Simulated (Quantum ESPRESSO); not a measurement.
**A series of single points on HfN**

System: HfN (Fm-3m, 2 atoms in the cell).
Method: Kohn-Sham DFT of a periodic cell, PBEsol with rVV10, PseudoDojo 0.4.1 SR PBEsol standard, no spin polarisation (Quantum ESPRESSO 7.5).

The 7 runs differ only in the geometry, by an even scaling of the cell at fixed fractional positions. The structure derives from an entry of the Crystallography Open Database.

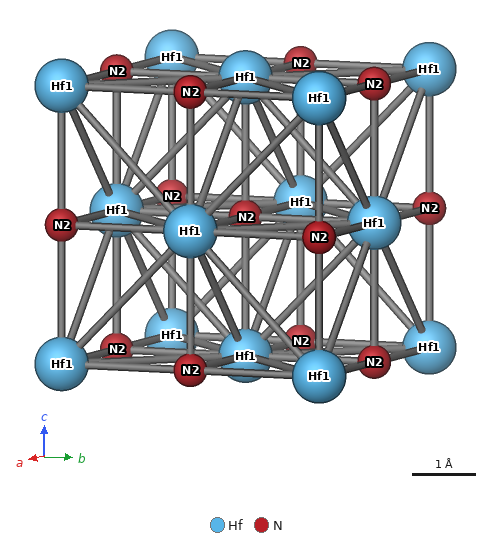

Figure 1. The structure of run 4 (ball-and-stick view of the cell 4 times as large as that of the calculation, set on its symmetry axes, seen slightly off an axis; atoms are numbered from 1 in the order of the input).

**Input of run 4**
```
&CONTROL
  calculation = 'scf'
  prefix = 'pwscf'
  outdir = './tmp'
  pseudo_dir = './pseudo'
  tprnfor = .true.
  tstress = .true.
  disk_io = 'nowf'
/
&SYSTEM
  ibrav = 0
  nat = 2
  ntyp = 2
  ecutwfc = 84
  nbnd = 15
  input_dft = 'sla+pw+psx+psc+vv10'
  occupations = 'smearing'
  smearing = 'fd'
  degauss = 0.00367493
/
&ELECTRONS
  conv_thr = 4d-10
  electron_maxstep = 120
  mixing_beta = 0.5
/
ATOMIC_SPECIES
Hf   178.4900 Hf.upf
N     14.0070 N.upf
CELL_PARAMETERS angstrom
   0.0000000000    2.2560000000    2.2560000000
   2.2560000000    0.0000000000    2.2560000000
   2.2560000000    2.2560000000    0.0000000000
ATOMIC_POSITIONS crystal
Hf     0.0000000000    0.0000000000    0.0000000000
N      0.5000000000    0.5000000000    0.5000000000
K_POINTS automatic
10 10 10 0 0 0
```

Command:
```bash
OMP_NUM_THREADS=1 pw.x -in pw.in > pw.out
```

Run 6 differs from it as follows:
```diff
-   0.0000000000    2.2560000000    2.2560000000
-   2.2560000000    0.0000000000    2.2560000000
-   2.2560000000    2.2560000000    0.0000000000
+   0.0000000000    2.2856876150    2.2856876150
+   2.2856876150    0.0000000000    2.2856876150
+   2.2856876150    2.2856876150    0.0000000000
```

**Results, with one run withheld**

| run | volume per atom (Å³) | free energy per atom, from the lowest run given (meV) | pressure (GPa) |
| --- | --- | --- | --- |
| 1 | 10.793 | 15.37 | 12.30 |
| 2 | 11.023 | 2.88 | 5.23 |
| 3 | 11.252 | 0.00 | −1.12 |
| 4 | 11.482 | 5.74 | −6.81 |
| 5 | 11.712 | 19.22 | −11.92 |
| 6 | 11.941 | ? | ? |
| 7 | 12.171 | 66.28 | −20.62 |

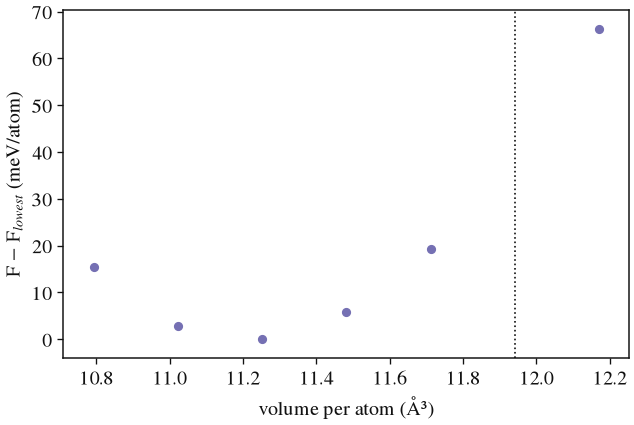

Figure 2. Free energy per atom of the runs given; the dotted line marks run 6.

Fit the runs given and predict run 6.

A cubic polynomial in V^(−2/3) (the Birch–Murnaghan form), fitted to the 6 runs given, misses them by at most 0.01 meV per atom. With x = V^(−2/3) − 0.19753 Å⁻², it reads F = 2.4834 − 2484.1 x + 5.8779e+05 x² + 3.6998e+05 x³ (meV per atom). At run 6 it gives 39.58 meV per atom, and the run itself gives 39.64. The slope of the fit gives a pressure −dF/dV of −16.49 GPa there, and the run prints −16.51 GPa. The fit has its minimum at 11.211 Å³ per atom, where V d²F/dV² gives 299 GPa: the bulk modulus at this level, since symmetry fixes the shape and the positions.

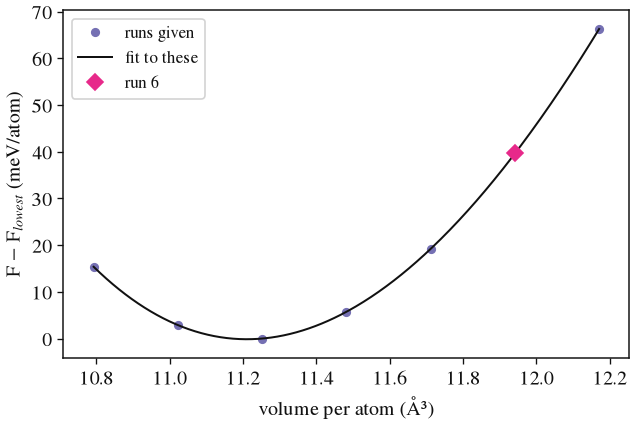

Figure 3. The fit and the withheld run.

**Some lines of the output (run 6)**
```
[...]
     total energy              =    -133.42234973 Ry
     total energy              =    -133.56210099 Ry
     total energy              =    -133.60702289 Ry
     total energy              =    -133.60746252 Ry
     total energy              =    -133.60746559 Ry
     total energy              =    -133.60747560 Ry
     total energy              =    -133.60747627 Ry
     total energy              =    -133.60747649 Ry
     total energy              =    -133.60747656 Ry
     the Fermi energy is    17.8840 ev
!    total energy              =    -133.60747656 Ry
     The total energy is F=E-TS. E is the sum of the following terms:
     Computing stress (Cartesian axis) and pressure
          total   stress  (Ry/bohr**3)                   (kbar)     P=     -165.05
```

Notes: Also noted for this run: rVV10 parameter b fitted to another functional. Points of doubt noted for this run: rvv10 parameter b fitted to another functional. Spin–orbit coupling is left out, which matters for Hf. The cell holds an odd number of electrons but the run has no spin polarisation.

Timing: 7 timed runs behind this (inputs of 2 atoms) took 28 to 30 s of wall time each (median 30 s), on one thread of Arm Neoverse V1. The hosts were shared, so the times are rough.
